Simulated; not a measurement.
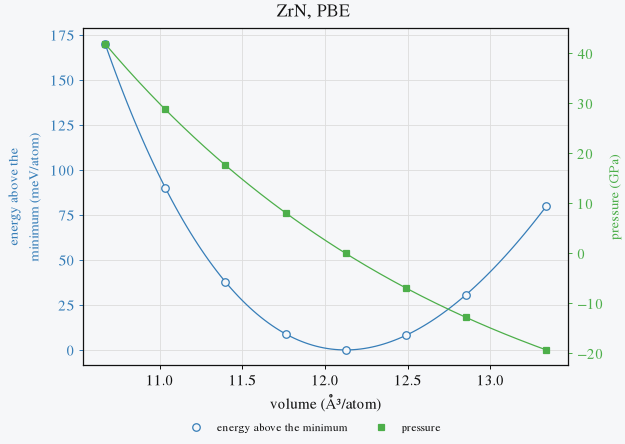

The figure shows the energy above the minimum and pressure against volume for ZrN, space group Fm-3m (No. 225).

Cell as given: a = 3.249 Å, b = 3.249 Å, c = 3.249 Å, α = 60.00°, β = 60.00°, γ = 60.00°; 2 atoms.

How it was computed, with an electronic-structure code: third-order Birch-Murnaghan fit to density functional energies at scaled volumes of the given relaxed cell, shape and atoms relaxed at each volume (as far as symmetry leaves them free); energies count from the fitted minimum; plane waves with PAW datasets, Γ-centred k mesh. Level: PBE, no spin polarisation.

```tsv
setting	value
wave cutoff	420 eV
k mesh	16×16×16
occupations	Gaussian
smearing width	0.1 eV
```

The numbers behind the figure:

| volume (Å³/atom) | energy above the minimum (meV/atom) | pressure (GPa) |
| --- | --- | --- |
| 10.670 | 170.0 | 41.93 |
| 11.034 | 90.1 | 28.79 |
| 11.398 | 37.8 | 17.62 |
| 11.762 | 8.9 | 8.10 |
| 12.125 | 0.0 | −0.01 |
| 12.489 | 8.1 | −6.93 |
| 12.853 | 30.7 | −12.82 |
| 13.338 | 79.8 | −19.33 |

Note: no spin polarisation, a magnetic state may lie lower.

Wall-clock times with 2 atoms in the input, where recorded: PBE single point (7 runs), 2.7 to 3.7 s each; PBE cell relaxation, 14 s. They ran on one thread of Arm Neoverse V1. The times give a sense of scale, and aren't a controlled comparison. The hosts were shared, so the times are rough. The program was a development build.
